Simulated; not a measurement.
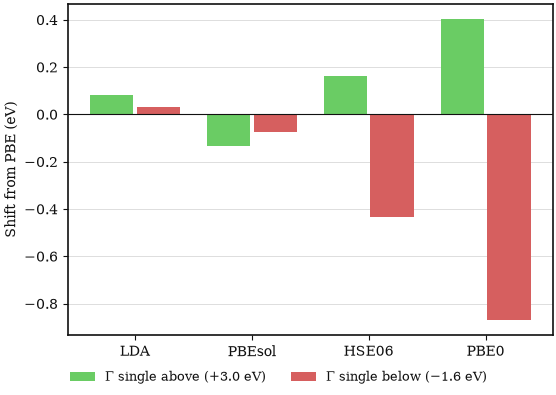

Levels near the Fermi level of Ge, space group Fmmm, 4 atoms in the primitive cell (a = 5.87 Å, b = 5.75 Å, c = 3.90 Å, α = 72.06°, β = 68.71°, γ = 39.23°), a metal, by five methods on one cell, as shifts from PBE. Each level is counted from the Fermi level of its run and named by k point, degeneracy (spin aside) and side; the legend gives its PBE energy.

Which method departs most from PBE, and how?

Answer. PBE0: it moves Γ single above by +0.40 eV and Γ single below by −0.87 eV. Exact exchange pushes filled levels down from the Fermi level and so widens the occupied bands. At these levels the other methods stay within 0.43 eV of PBE.

```csv
method,Γ single above (eV),Γ single below (eV)
LDA,3.06,−1.52
PBE,2.98,−1.55
PBEsol,2.84,−1.63
HSE06,3.14,−1.99
PBE0,3.38,−2.43
```

Settings. LDA: built-in PAW, 7×7×7 k mesh, 420 eV cutoff, Fermi-Dirac smearing of 0.05 eV. PBE: built-in PAW, 7×7×7 k mesh, 420 eV cutoff, Fermi-Dirac smearing of 0.05 eV. PBEsol: built-in PAW, 6×6×6 k mesh in the self-consistent step, 420 eV cutoff, Fermi-Dirac smearing of 0.05 eV. HSE06: built-in PAW, 6×6×6 k mesh, 420 eV cutoff, Fermi-Dirac smearing of 0.05 eV. PBE0: built-in PAW, 6×6×6 k mesh, 420 eV cutoff, Fermi-Dirac smearing of 0.05 eV. No run carries moments or holds spin-orbit coupling.

This isn't the form of Ge at room conditions, which is diamond. LDA, PBEsol, HSE06 and PBE0: the PAW data sets were made with another functional. LDA, PBE, PBEsol and HSE06: the k mesh is thin for a metal, so its Fermi level is uncertain. PBE0: unscreened exact exchange wrongly thins out the states at the Fermi level of a metal. The meshes or smearings differ, which moves the Fermi levels.

Timing: 5 timed runs behind this (inputs of 4 atoms) took 8.9 s to 4 min of wall time each (median 27 s), on 2 threads of various AMD EPYC, Arm Neoverse and Intel Xeon processors, plus one NVIDIA H100 GPU for 2 of the runs. Of these: PBE single point, 8.9 s on 2 threads; LDA band structure, 27 s on 2 threads; PBE0 single point, 99 s on one NVIDIA H100 GPU, with 2 threads; HSE06 band structure, 4 min on one NVIDIA H100 GPU, with 2 threads. The times give a sense of scale, and aren't a controlled comparison. The hosts were shared, so the times are rough. The program was a development build.
